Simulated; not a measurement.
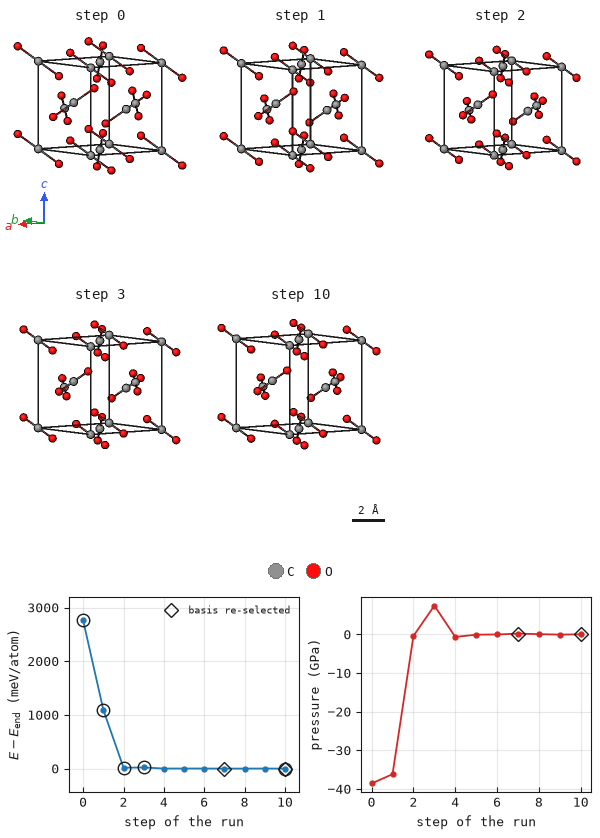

Frames of a relaxation of solid CO$_{2}$ (built on the measured structure type), marked on the history of the run. A ball-and-stick model of the cell of the calculation, seen from a free direction.

Theory: DFT, PBE-D3(BJ), plane waves, PAW. Set-up: plane-wave cutoff 420 eV; k-point mesh 4 × 4 × 4; occupations fermi dirac; smearing width 0.02 eV; no spin polarisation; cell and atoms relaxed; force threshold 0.005 eV/Å.

**What happens along the run?**

The energy falls by 2760 meV per atom in 8 accepted moves (10 points after the start). The largest force component goes from 5.7 to 0.00048 eV/Å. The pressure goes from −38.56 to 0.03 GPa. At 2 points the geometry stayed and the basis and grid were re-selected for the new cell (energy shift of 1.8 meV per atom at most each time). The largest moves relative to the cell, 0.48 Å, are those of O atoms. C stays in place. The volume changes by +4.9 %, with a = b = c 5.620 → 5.710 Å (+1.6 %). Among the contacts that change: C–O 1.626 → 1.169 Å. The space group stays Pa-3 (No. 205). The run took 5.1 s on 1 × NVIDIA H100 80GB HBM3 with 2 threads of AMD EPYC 7R13 Processor (Zen 3), on a shared host, peak memory 1.3 GiB. Energy changes below include the shifts from bases selected anew. From step 0 to 1: O atoms move most (0.19 Å), volume −7.2 %, energy −1665 meV per atom. From step 1 to 2: O atoms move most (0.19 Å), volume −6.6 %, energy −1079 meV per atom. From step 2 to 3: O atoms move most (0.09 Å), volume +16.1 %, energy +5.4 meV per atom. From step 3 to 10: volume +4.3 %, energy −21.8 meV per atom.

```csv
step,"E − E(0), meV/atom","largest force component, eV/Å","pressure, GPa","volume, Å³/atom",note
0,0.00,5.7422,-38.56,14.792,
1,-1665.15,6.3249,-36.17,13.722,
2,-2744.01,0.6491,-0.38,12.815,
3,-2738.59,1.5438,7.46,14.877,
4,-2758.70,0.1757,-0.64,14.974,
5,-2758.43,0.0163,-0.06,15.131,
6,-2758.37,0.0004,0.00,15.146,
7,-2760.21,0.0002,0.21,15.146,"same geometry, new basis"
8,-2759.50,0.0019,0.09,15.342,
9,-2758.68,0.0000,-0.04,15.516,
10,-2760.37,0.0005,0.03,15.516,"same geometry, new basis"
```
